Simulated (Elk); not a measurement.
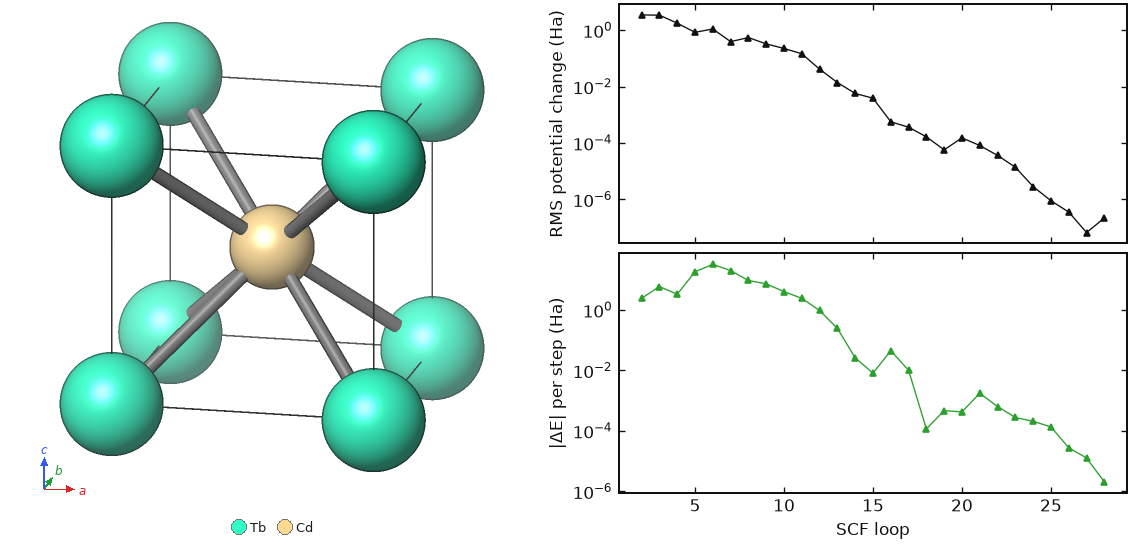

Beside the plot: the structure in its conventional cell.

The plot shows the SCF loops of a calculation: RMS potential change, step-to-step change of the total energy. The target for the potential change is 10⁻⁶ Ha, and the program also tests an averaged energy change.

TbCd (Pm-3m, 2 atoms in the cell); Elk, DFT, revPBE, all-electron APW+lo, Dirac cores, scalar-relativistic bands; R·Gmax 8, smearing of 0.082 eV, 9×9×9 k-mesh, collinear spins.

Question: Was self-consistency reached?

Answer: The run converged; it took 28 loops. The potential change falls unevenly and jumps up by a factor of two or more twice on the way down. One closing loop follows, which isn't drawn. The state reached needn't be the lowest one.

Cost: the Elk run behind this (2 atoms in its input) took 3.7 min of wall time on one thread (processor not recorded).
